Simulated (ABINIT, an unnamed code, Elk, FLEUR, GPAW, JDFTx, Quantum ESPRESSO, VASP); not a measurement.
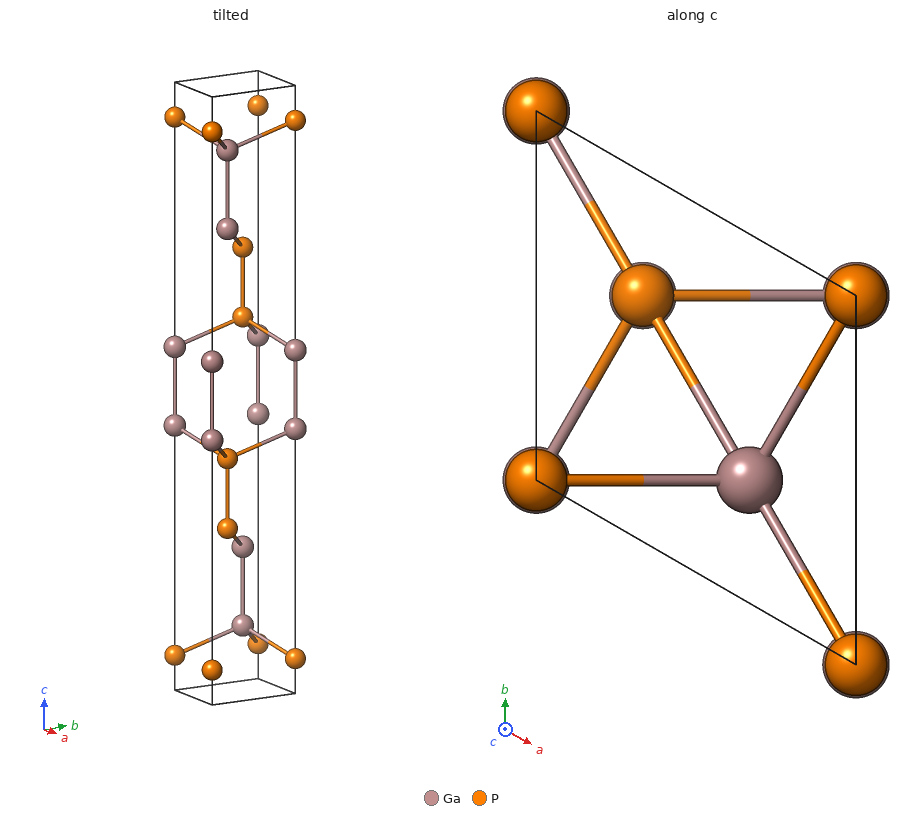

GaP, space group R-3m (No. 166), a = 3.886 Å, b = 3.886 Å, c = 19.292 Å, α = 90.00°, β = 90.00°, γ = 120.00°. Figure: ball-and-stick view slightly off an axis and along the c axis. The conventional unit cell is drawn as a box. The cell is a structure listed in the Materials Project. Other forms of this composition are known.

One fixed geometry in eight programs or potential sets. Alike in all runs: functional PBE; k mesh 8 × 8 × 8 on the run's cell of 4 atoms; occupations fermi-dirac, width 0.05 eV; no spin polarisation; no spin-orbit coupling. A dash marks a pressure that wasn't computed or isn't reliable.

```tsv
program	gap (eV)	pressure (GPa)
GPAW (PAW data 1.2.1)	0.84	1.4
Elk (all-electron)	0.83	-
FLEUR (all-electron)	0.83	-
unnamed-code LAPW (all-electron)	0.83	0.0
VASP (PBE potentials, release 64 Ga_d, P)	0.84	0.0
ABINIT (JTH PAW PBE v2.0)	0.83	0.1
Quantum ESPRESSO (SSSP 1.3 efficiency)	0.83	0.0
JDFTx (PseudoDojo 0.5 standard)	?	?
```

**Estimate the row of JDFTx (PseudoDojo 0.5 standard).**

A gap of 0.82 eV and a pressure of 0.1 GPa. The other rows span 0.83 to 0.84 eV and 0.0 to 1.4 GPa.

Gaps are the least found on the k-mesh, which can miss the band edges. Plane-wave pressures hold the error of each finite cutoff.

Notes on single rows: GPAW (PAW data 1.2.1): the data sets keep Ga 3d, Li 1s and Be 1s frozen, and some such compounds lay over 1.5 % in volume off other programs; JDFTx (PseudoDojo 0.5 standard): the empty levels aren't tightly converged.

How long it took:

|  | GPAW | Elk | FLEUR | unnamed code | VASP | ABINIT | Quantum ESPRESSO | JDFTx |
| --- | --- | --- | --- | --- | --- | --- | --- | --- |
| wall time | - | - | - | 19 s | - | - | - | - |
| run on | 1 thread | 4 threads | 1 thread | 2 threads | 1 core | 1 thread | 2 cores (one MPI rank each) | 1 thread |
| processor | Arm Neoverse V1 | Arm Neoverse V2 | Arm Neoverse V2 | Intel Xeon 6975P-C (Granite Rapids) | Intel Xeon Platinum 8488C (Sapphire Rapids) | Arm Neoverse V1 | Arm Neoverse V1 | Arm Neoverse V2 |
| launch command | `OMP_NUM_THREADS=1 python run.py` | `OMP_NUM_THREADS=4 elk` | `inpgen -f crystal.txt -profile fastHighL; fleur_MPI` | `dft run input.yaml --threads 2 --pin off --max-ram 6144MiB --backend cpu --events-out ev --progress --plain --runs-dir out` | `mpirun -np 1 vasp_std > vasp.out` | `abinit run.abi > log 2>&1` | `OMP_NUM_THREADS=1 mpirun -n 2 pw.x -nk 2 -in pw.in > pw.out` | `jdftx -c 1 -i GaP.in -o GaP.out` |

Each run was timed once on a host shared with other jobs, which can slow it. A time includes anything else that the run computed. The unnamed code was a development build. The version of Quantum ESPRESSO was 7.5.
